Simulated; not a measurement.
## Run report: P₁₂S, nudged elastic band (part 1 of 3)

P₁₂S (slab, 13 atoms in the cell), computed with DFT PBE+D3(BJ), scalar-relativistic, plane waves, PAW, no spin polarisation.

The structure derives from an entry of the Crystallography Open Database. The input holds or restrains some coordinates. It belongs to a series of runs on one base structure; here: climbing-image band for a hop of S. Figures and captions count atoms from 1; the log counts them from 0 in places.

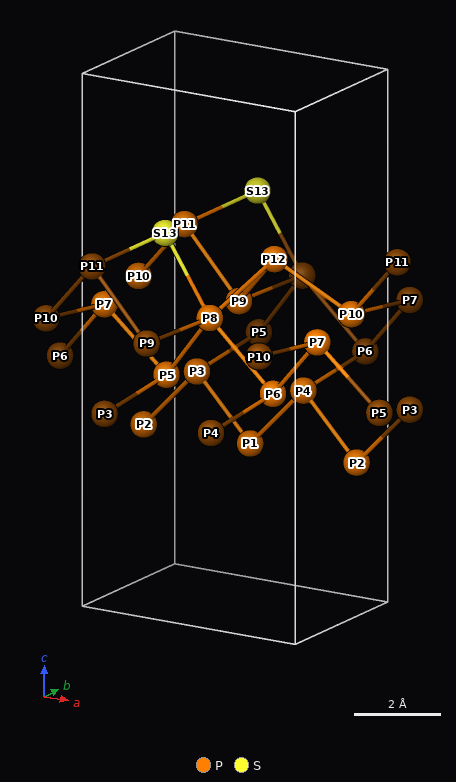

The structure as given in the input (ball-and-stick view of the cell of the calculation, with the vacuum cut short, seen slightly off an axis; neighbours outside the cell are drawn fainter; atoms are numbered from 1 in the order of the input).

**The input**
```yaml
crystal:
  lattice:
    - [6.645048517, 0.0, 0.0]
    - [-1.6612621293, 5.0957603402, 0.0]
    - [0.0, 0.0, 24.6510755558]
  atoms:
    - { symbol: P, position: [0.4468098303, 0.7872393211, 0.344812541] }
    - { symbol: P, position: [0.9468098303, 0.7872393211, 0.344812541] }
    - { symbol: P, position: [0.1968098303, 0.7872393211, 0.4050213951] }
    - { symbol: P, position: [0.6968098303, 0.7872393211, 0.4050213951] }
    - { symbol: P, position: [0.3031901697, 0.2127606789, 0.4293293916] }
    - { symbol: P, position: [0.8031901697, 0.2127606789, 0.4293293916] }
    - { symbol: P, position: [0.0351559231, 0.1581532308, 0.4896736149] }
    - { symbol: P, position: [0.533480321, 0.1510437895, 0.495032098] }
    - { symbol: P, position: [0.4384938068, 0.685586763, 0.4859956709] }
    - { symbol: P, position: [0.9513008426, 0.7207338672, 0.4908714087] }
    - { symbol: P, position: [0.1915148167, 0.6650358572, 0.5519967248] }
    - { symbol: P, position: [0.6585440022, 0.5610975853, 0.5396948838] }
    - { symbol: S, position: [0.36450301, 0.0568639995, 0.5746951266] }
basis:
  ecutwfc: 420
kpoints:
  mp_grid: { grid: [5, 6, 1] }
hamiltonian:
  xc: pbe
  dispersion: d3bj
scf:
  occupations: { method: gaussian, width: 0.1 }
output:
  forces: true
efield:
  axis: 3
  dipole_correction: true
  ramp_width: 0.04
neb:
  images: 5
  f_tol: 0.05
  max_iterations: 50
  order_check: false
  constraints: [{ sites: [0, 1, 2, 3, 4, 5] }]
  final_atoms:
    - { symbol: P, position: [0.4468098303, 0.7872393211, 0.344812541] }
    - { symbol: P, position: [0.9468098303, 0.7872393211, 0.344812541] }
    - { symbol: P, position: [0.1968098303, 0.7872393211, 0.4050213951] }
    - { symbol: P, position: [0.6968098303, 0.7872393211, 0.4050213951] }
    - { symbol: P, position: [0.3031901697, 0.2127606789, 0.4293293916] }
    - { symbol: P, position: [0.8031901697, 0.2127606789, 0.4293293916] }
    - { symbol: P, position: [0.0333330309, 0.1509911788, 0.4950852967] }
    - { symbol: P, position: [0.5351145509, 0.1581004137, 0.4896510886] }
    - { symbol: P, position: [0.4512419718, 0.7207086071, 0.4908476321] }
    - { symbol: P, position: [0.9384083789, 0.6854099238, 0.4859467185] }
    - { symbol: P, position: [0.1584483141, 0.5610722449, 0.5396600359] }
    - { symbol: P, position: [0.6914119693, 0.6645591482, 0.5519386917] }
    - { symbol: S, position: [0.8645569634, 0.0564131375, 0.5746801306] }
```

Run on 4 threads of Intel Xeon @ 2.90GHz (Ice Lake), 64 GiB of memory available, shared host.

Launch command:
```bash
dft run input.yaml --threads 4 --pin off --max-ram 10240MiB --backend cpu --events-out ev --progress --plain --runs-dir out
```

**Output**
```
Warning: neb: disabling space-group detection — the band's intermediate images generally break the endpoint symmetry, so no spatial operation reduces the k-mesh or symmetrises the density, except that a semilocal band can use its path's symmetry ahead of convergence; time reversal is kept, so that k and −k are solved as one point where they differ and the mesh holds both, and exact exchange and, on two spinor components, a DFT+U term hold to it where the run has them: on two components no moment then forms, and a state that bears one, which a typed moment (crystal.atoms[].spin; refused beside efield: under a hybrid functional) reaches, can lie lower, under hf by electronvolts; crystal.symmetry.detect: false (a key that needs symmetry detection or time reversal refuses this as the deck is read) with time_reversal: false beside it drops time reversal too
Warning: between the path's two end points as given, atom 12 moves 3.324 Å, but a periodic copy of its final position lies 3.321 Å from its initial position (atoms with a nearer copy: 1). The path is placed between the positions as given. If the final geometry was wrapped back into the cell, it goes the long way round and its barrier is wrong: give each position of final_atoms that was wrapped, be it another atom's, in the copy that is meant, in a crystal or on a slab the one nearest to the atom's initial position, of atoms alone in their cell the one beside the others as in crystal.atoms, all in one place with crystal.atoms. If the atom really moves that far, or all atoms stand shifted by as much, ignore this warning
Engine: dft, x86_64-unknown-linux-gnu
Pseudopotentials: kind: paw
Pseudopotential: P, paw, valence charge 5, recommended cutoff 420 eV (normal), P.paw
Pseudopotential: S, paw, valence charge 6, recommended cutoff 420 eV (normal), S.paw
Functional definition: PBE
  parameter kappa = 0.804
  parameter beta = 0.06672455060314922
  exchange = pbe_x(kappa = kappa, mu = beta*pi^2/3)
  correlation = pbe_c(beta = beta)
parallel-image band execution: 4 concurrent image workers
NEB image 0
Crystal: 13 atoms, lattice volume = 834.724 Å³
Basis set: ecut = 420 eV, 16253 PW (Γ), exchange–correlation on 90×72×360 points (8 copies of the dense FFT grid, shifted against one another)
Bands: 46, of which v1, the nominal top of the filled ones, is band 33 counted from 1 (32 counted from 0)
Symmetry: 1 space group operations
k-points: 16 of 30 (time reversal used)
Non-local potential: P, projectors of the file, l = 0: 2, l = 1: 2, l = 2: 2
Non-local potential: S, projectors of the file, l = 0: 2, l = 1: 2, l = 2: 2
PAW form: soft (Blöchl's): semilocal exchange-correlation on the pseudo side does not see the compensation charge
PAW one-centre angular grid: P, 110 points (default); XC on 64 Gauss nodes
PAW one-centre angular grid: S, 110 points (default); XC on 64 Gauss nodes
Initial density: superposition of atomic densities (neutral atoms: chi_scale 0, normalization atom), corrected by the library's trained network
Initial wavefunctions: pseudopotential atomic-orbital guess
Functional: x = pbe(κ = 0.804, μ = 0.2195149727645171), c = pbe(β = 0.06672455060314922)
SCF iter   1: F=—  HF=-9971.339065 eV  |F-HF|=—  |Δ(HF+E_count)|=         —  Δρ=2.63e-3  dr2=1.08e-1  ethr=1.77e-3  p=0.086 e·Å  D=1.87e-2 V/Å  ΔV_dip=-0.46 eV  dr2_dipole=1.06e-3  V_vac-E_F(+/−)=5.10/5.56 eV  ⟨swp⟩=12.3  Hψ=5098  notcnv=0  defer=2
efield: sawtooth ramp at fractional position 0.9398 (set: `efield.ramp_position`, or a place that a band, a saddle search or an elastic batch's reference lends), width 0.0400; the density the first Hamiltonian is built on has a dipole p = 0.086 e·Å; the dipole correction subtracts the counter field D = 1.87e-2 V/Å, which shifts the + side's vacuum level by -0.46 eV against the − side's; the planar-averaged density in the ramp window peaks in size at 7.2e-7 e/Å³
preconditioner: auto → LDOS  [metal: Δε(μ)=0.028 eV  Ē_g=8.753 eV  σ=0.100 eV  W_gap=0.16  n_scr=76 (ndim 8)  ℏωp=10.4 eV  f_vac=0.649  D(μ)=4.08/eV (n_scr^D=6)  β→1.0]
SCF iter   2: F=—  HF=-9971.329687 eV  |F-HF|=—  |Δ(HF+E_count)|=   9.38e-3  Δρ=1.47e-3  dr2=3.92e-2  ethr=1.63e-4  p=0.067 e·Å  D=1.46e-2 V/Å  ΔV_dip=-0.36 eV  dr2_dipole=2.18e-4  V_vac-E_F(+/−)=4.94/5.30 eV  ⟨swp⟩=2.1  Hψ=1363  notcnv=0  defer=46
SCF iter   3: F=—  HF=-9971.321783 eV  |F-HF|=—  |Δ(HF+E_count)|=   7.90e-3  Δρ=4.85e-4  dr2=6.64e-3  ethr=5.94e-5  p=0.070 e·Å  D=1.53e-2 V/Å  ΔV_dip=-0.38 eV  dr2_dipole=4.00e-5  V_vac-E_F(+/−)=4.97/5.34 eV  ⟨swp⟩=2.0  Hψ=1078  notcnv=0  defer=46
SCF iter   4: F=—  HF=-9971.320617 eV  |F-HF|=—  |Δ(HF+E_count)|=   1.17e-3  Δρ=1.77e-4  dr2=8.47e-4  ethr=1.01e-5  p=0.071 e·Å  D=1.53e-2 V/Å  ΔV_dip=-0.38 eV  dr2_dipole=6.88e-5  V_vac-E_F(+/−)=4.95/5.33 eV  ⟨swp⟩=2.0  Hψ=1141  notcnv=0  defer=46
SCF iter   5: F=—  HF=-9971.320542 eV  |F-HF|=—  |Δ(HF+E_count)|=   7.53e-5  Δρ=8.21e-5  dr2=1.92e-4  ethr=1.28e-6  p=0.069 e·Å  D=1.49e-2 V/Å  ΔV_dip=-0.37 eV  dr2_dipole=1.66e-5  V_vac-E_F(+/−)=4.95/5.32 eV  ⟨swp⟩=2.2  Hψ=1019  notcnv=0  defer=46
SCF iter   6: F=—  HF=-9971.320537 eV  |F-HF|=—  |Δ(HF+E_count)|=   4.68e-6  Δρ=3.24e-5  dr2=2.19e-5  ethr=2.91e-7  p=0.069 e·Å  D=1.49e-2 V/Å  ΔV_dip=-0.37 eV  dr2_dipole=2.27e-6  V_vac-E_F(+/−)=4.95/5.32 eV  ⟨swp⟩=2.8  Hψ=1029  notcnv=0  defer=46
SCF iter   7: F=—  HF=-9971.320508 eV  |F-HF|=—  |Δ(HF+E_count)|=   2.88e-5  Δρ=1.28e-5  dr2=4.12e-6  ethr=3.31e-8  p=0.068 e·Å  D=1.48e-2 V/Å  ΔV_dip=-0.36 eV  dr2_dipole=4.35e-8  V_vac-E_F(+/−)=4.95/5.32 eV  ⟨swp⟩=2.6  Hψ=1170  notcnv=0  defer=7
SCF iter   8: F=—  HF=-9971.320508 eV  |F-HF|=—  |Δ(HF+E_count)|=   2.33e-7  Δρ=4.80e-6  dr2=3.76e-7  ethr=6.25e-9  p=0.068 e·Å  D=1.48e-2 V/Å  ΔV_dip=-0.37 eV  dr2_dipole=2.45e-8  V_vac-E_F(+/−)=4.95/5.32 eV  ⟨swp⟩=2.0  Hψ=978  notcnv=0  defer=7
SCF iter   9: F=-9971.320509 eV  HF=-9971.320509 eV  |F-HF|=5.26e-8  |Δ(HF+E_count)|=   3.17e-7  Δρ=1.47e-6  dr2=2.63e-8  ethr=1.52e-10  p=0.068 e·Å  D=1.48e-2 V/Å  ΔV_dip=-0.37 eV  dr2_dipole=2.05e-10  V_vac-E_F(+/−)=4.95/5.32 eV  ⟨swp⟩=5.8  Hψ=2931  notcnv=0
SCF 1 converged in 9 iterations: F = -9971.320509 eV  dr2 = 2.63e-8
  greatest PAW one-centre occupation: 0.872 electrons in one spin orbital (limit 2), on the S atom at site 12 (counted from 0), in its partial waves of l = 0
NSCF: frozen V_eff on 16 k-points
NEB image 6
SCF iter   1: F=—  HF=-9971.339467 eV  |F-HF|=—  |Δ(HF+E_count)|=         —  Δρ=2.63e-3  dr2=1.06e-1  ethr=1.77e-3  p=0.087 e·Å  D=1.88e-2 V/Å  ΔV_dip=-0.46 eV  dr2_dipole=8.88e-4  V_vac-E_F(+/−)=5.09/5.56 eV  ⟨swp⟩=12.3  Hψ=5080  notcnv=0  defer=2
efield: sawtooth ramp at fractional position 0.9398 (set: `efield.ramp_position`, or a place that a band, a saddle search or an elastic batch's reference lends), width 0.0400; the density the first Hamiltonian is built on has a dipole p = 0.087 e·Å; the dipole correction subtracts the counter field D = 1.88e-2 V/Å, which shifts the + side's vacuum level by -0.46 eV against the − side's; the planar-averaged density in the ramp window peaks in size at 7.1e-7 e/Å³
preconditioner: auto → LDOS  [metal: Δε(μ)=0.028 eV  Ē_g=8.754 eV  σ=0.100 eV  W_gap=0.16  n_scr=76 (ndim 8)  ℏωp=10.4 eV  f_vac=0.649  D(μ)=4.07/eV (n_scr^D=6)  β→1.0]
SCF iter   2: F=—  HF=-9971.329404 eV  |F-HF|=—  |Δ(HF+E_count)|=   1.01e-2  Δρ=1.46e-3  dr2=3.86e-2  ethr=1.61e-4  p=0.068 e·Å  D=1.48e-2 V/Å  ΔV_dip=-0.36 eV  dr2_dipole=2.98e-4  V_vac-E_F(+/−)=4.94/5.30 eV  ⟨swp⟩=2.1  Hψ=1400  notcnv=0  defer=48
SCF iter   3: F=—  HF=-9971.321644 eV  |F-HF|=—  |Δ(HF+E_count)|=   7.76e-3  Δρ=4.76e-4  dr2=6.33e-3  ethr=5.85e-5  p=0.071 e·Å  D=1.54e-2 V/Å  ΔV_dip=-0.38 eV  dr2_dipole=4.13e-5  V_vac-E_F(+/−)=4.96/5.34 eV  ⟨swp⟩=2.0  Hψ=1081  notcnv=0  defer=48
SCF iter   4: F=—  HF=-9971.320554 eV  |F-HF|=—  |Δ(HF+E_count)|=   1.09e-3  Δρ=1.77e-4  dr2=8.51e-4  ethr=9.60e-6  p=0.071 e·Å  D=1.54e-2 V/Å  ΔV_dip=-0.38 eV  dr2_dipole=6.65e-5  V_vac-E_F(+/−)=4.95/5.33 eV  ⟨swp⟩=2.0  Hψ=1108  notcnv=0  defer=48
SCF iter   5: F=—  HF=-9971.320474 eV  |F-HF|=—  |Δ(HF+E_count)|=   8.00e-5  Δρ=8.22e-5  dr2=1.93e-4  ethr=1.29e-6  p=0.069 e·Å  D=1.50e-2 V/Å  ΔV_dip=-0.37 eV  dr2_dipole=1.70e-5  V_vac-E_F(+/−)=4.95/5.32 eV  ⟨swp⟩=2.1  Hψ=1016  notcnv=0  defer=48
SCF iter   6: F=—  HF=-9971.320470 eV  |F-HF|=—  |Δ(HF+E_count)|=   4.00e-6  Δρ=3.22e-5  dr2=2.13e-5  ethr=2.92e-7  p=0.069 e·Å  D=1.49e-2 V/Å  ΔV_dip=-0.37 eV  dr2_dipole=2.20e-6  V_vac-E_F(+/−)=4.95/5.32 eV  ⟨swp⟩=2.9  Hψ=1040  notcnv=0  defer=48
SCF iter   7: F=—  HF=-9971.320515 eV  |F-HF|=—  |Δ(HF+E_count)|=   4.44e-5  Δρ=1.29e-5  dr2=4.34e-6  ethr=3.23e-8  p=0.069 e·Å  D=1.49e-2 V/Å  ΔV_dip=-0.37 eV  dr2_dipole=3.71e-8  V_vac-E_F(+/−)=4.95/5.32 eV  ⟨swp⟩=2.4  Hψ=1203  notcnv=0  defer=4
SCF iter   8: F=—  HF=-9971.320515 eV  |F-HF|=—  |Δ(HF+E_count)|=   2.05e-7  Δρ=4.87e-6  dr2=3.87e-7  ethr=6.58e-9  p=0.069 e·Å  D=1.49e-2 V/Å  ΔV_dip=-0.37 eV  dr2_dipole=2.45e-8  V_vac-E_F(+/−)=4.95/5.32 eV  ⟨swp⟩=2.0  Hψ=988  notcnv=0  defer=4
SCF iter   9: F=-9971.320515 eV  HF=-9971.320515 eV  |F-HF|=5.51e-8  |Δ(HF+E_count)|=   3.25e-7  Δρ=1.49e-6  dr2=2.75e-8  ethr=1.52e-10  p=0.069 e·Å  D=1.49e-2 V/Å  ΔV_dip=-0.37 eV  dr2_dipole=2.42e-10  V_vac-E_F(+/−)=4.95/5.32 eV  ⟨swp⟩=5.9  Hψ=2934  notcnv=0
SCF 2 converged in 9 iterations: F = -9971.320515 eV  dr2 = 2.75e-8
[... from here on the iterations of each SCF are left out, up to the last one ...]
NSCF: frozen V_eff on 16 k-points
NEB end point (image 0): max|allowed force component| = 9.798e-3 eV/Å (the criterion of neb.relax_end_points is 1.000e-2)
NEB end point (image 6): max|allowed force component| = 6.590e-3 eV/Å (the criterion of neb.relax_end_points is 1.000e-2)
NEB image 1
efield: sawtooth ramp at fractional position 0.9398 (set: `efield.ramp_position`, or a place that a band, a saddle search or an elastic batch's reference lends), width 0.0400; the density the first Hamiltonian is built on has a dipole p = 0.104 e·Å; the dipole correction subtracts the counter field D = 2.25e-2 V/Å, which shifts the + side's vacuum level by -0.55 eV against the − side's; the planar-averaged density in the ramp window peaks in size at 1.1e-6 e/Å³
preconditioner: auto → LDOS  [metal: Δε(μ)=0.039 eV  Ē_g=8.678 eV  σ=0.100 eV  W_gap=0.21  n_scr=76 (ndim 8)  ℏωp=10.4 eV  f_vac=0.648  D(μ)=3.64/eV (n_scr^D=6)  β→1.0]
SCF 3 converged in 8 iterations: F = -9970.823927 eV  dr2 = 9.23e-8
NEB image 2
efield: sawtooth ramp at fractional position 0.9398 (set: `efield.ramp_position`, or a place that a band, a saddle search or an elastic batch's reference lends), width 0.0400; the density the first Hamiltonian is built on has a dipole p = 0.119 e·Å; the dipole correction subtracts the counter field D = 2.59e-2 V/Å, which shifts the + side's vacuum level by -0.64 eV against the − side's; the planar-averaged density in the ramp window peaks in size at 9.3e-7 e/Å³
preconditioner: auto → LDOS  [metal: Δε(μ)=0.034 eV  Ē_g=8.587 eV  σ=0.100 eV  W_gap=0.19  n_scr=76 (ndim 8)  ℏωp=10.4 eV  f_vac=0.647  D(μ)=4.00/eV (n_scr^D=6)  β→1.0]
SCF 4 converged in 8 iterations: F = -9970.032208 eV  dr2 = 3.79e-8
```

The PBE+D3(BJ) path search behind this (13 atoms in its input) took 9.2 min on 4 threads of Intel Xeon Platinum 8375C (Ice Lake). The machine was shared with other jobs. The program was a development build.
